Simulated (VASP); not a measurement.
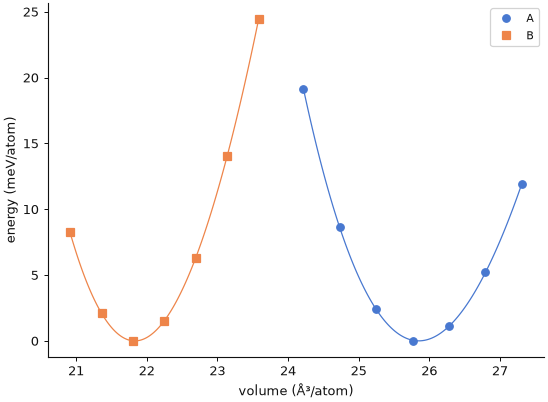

The figure compares two calculations of the energy against volume, each curve from its own zero. The first is for BaSi₂, space group P-3m1 (No. 164).

The cell holds 3 atoms.

Computed with VASP 6.6.1: plane-wave DFT, no spin polarisation; energies at scaled volumes of the given cell, shape and fractions fixed, counted from the fit's minimum, third-order Birch-Murnaghan fit. Level: PBE.

k mesh 8×8×5; occupations Fermi–Dirac; smearing width 0.05 eV; potentials VASP PAW PBE potentials, recommended; wave cutoff 520 eV.

In the second, Ba is replaced by Ca on all its sites, which gives CaSi₂ in the same structure.

Question: Which of A and B is the second calculation, and what did the change do?

Answer: B. The equilibrium volume falls from 25.85 to 21.83 Å³/atom (−16 %) and the bulk modulus rises from 52.0 to 63.6 GPa (+22 %).

For both, limits of the calculation: the atomic fractions, and in a volume scan the shape, are frozen while scaling, which makes layered, chain and framework solids too stiff.

V0 and the bulk modulus come from third-order Birch–Murnaghan fits.

Wall time of the runs with 3 atoms in the input: PBE equation of state (14 runs), 45 s to 7.9 min each; PBE single point (2 runs), 73 to 74 s each. They ran on one MPI rank of AMD EPYC 7R43 (Zen 3) or Intel Xeon Platinum 8375C (Ice Lake). Launch command: `mpirun -np 1 vasp_std > vasp.out`. This isn't a like-for-like benchmark. The hosts were shared with other jobs.
